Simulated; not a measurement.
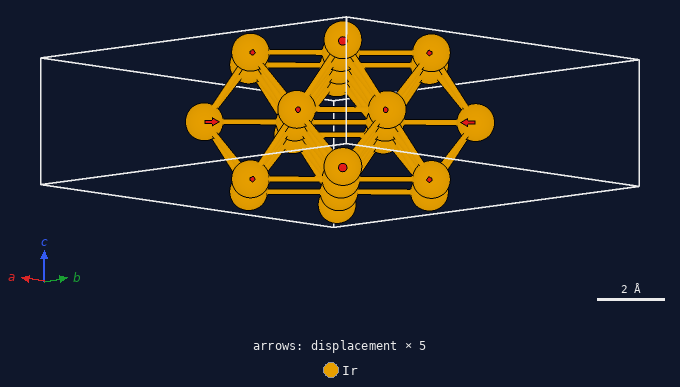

This is a relaxation of a wire of composition Ir. The starting structure is drawn; red arrows show the displacements (the part carried along by the change of the cell is left out), 5 times their true length.

Style: ball-and-stick. Shown: the cell of the calculation, with the vacuum cut short, from a free direction.

Case: wire along [0 0 1], 16 atoms a period.

Level of theory: DFT PBE, scalar-relativistic, plane waves, PAW. (plane-wave cutoff 420 eV; k-point mesh 1 × 1 × 14; occupations gaussian; smearing width 0.05 eV; no spin polarisation; cell relaxed at fixed a, b, alpha, beta, gamma; force threshold 0.02 eV/Å; at most 45 steps)

What did the optimiser do to the structure, and how much energy did it gain?

Answer. The largest moves relative to the structure's centre, 0.095 Å, are those of Ir atoms. Along the periodic axis the drawn cell goes c 3.871 → 3.677 Å (−5.0 %). Among the contacts that change: Ir–Ir 2.737 → 2.616 Å, Ir–Ir 2.737 → 2.660 Å, Ir–Ir 2.737 → 2.788 Å, Ir–Ir 2.737 → 2.690 Å. The energy falls by 1.783 eV per cell of the calculation in 5 accepted moves (6 points after the start). The largest force component goes from 1.3 to 0.0021 eV/Å. The SCF was repeated once at an unchanged geometry on a basis and grid sized afresh for the cell, which shifted the energy by 8.2 meV per cell of the calculation at most. The run took 4.9 min on 4 threads of Arm Neoverse V2, with other jobs on the host, peak memory 2.9 GiB.
